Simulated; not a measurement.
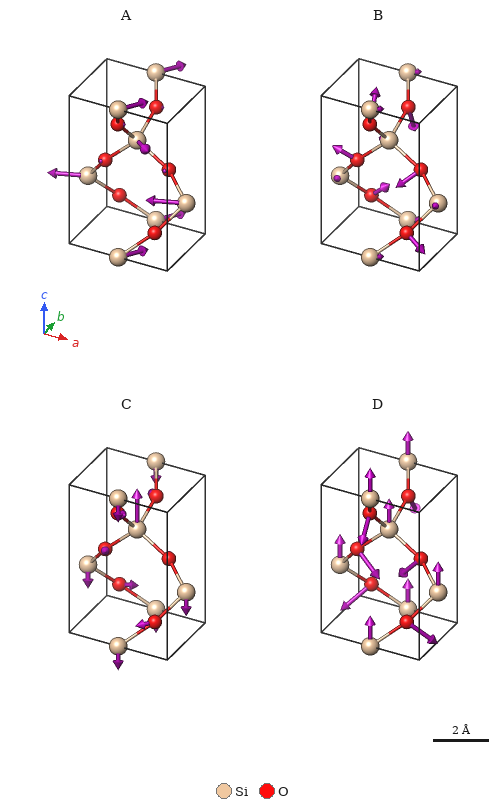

Modes of a crystal of SiO2, space group P6₄22 (No. 181), at the zone centre (one member of each degenerate set). The purple arrows are the displacements of the atoms (eigenvector over the root of the mass), of arbitrary overall length and sign. A ball-and-stick model of the cell of the calculation, seen slightly off an axis.

Computed with DFT PBE, scalar-relativistic, plane waves, PAW.

Frequencies are those without the non-analytic (LO–TO) term.

Q: Which are infrared-active and which Raman-active?

A: A is B₂, silent by symmetry (neither infrared- nor Raman-active) (748 cm⁻¹). B is E₁, infrared- and Raman-active by symmetry (81 cm⁻¹). C is E₂, Raman-active by symmetry (652 cm⁻¹). D is A₂, infrared-active by symmetry (397 cm⁻¹).

A run of the PBE phonon calculation behind this took 66 s on 2 threads of Arm Neoverse V2, with a peak memory of 0.53 GiB. The host was shared, and the program was a development build.
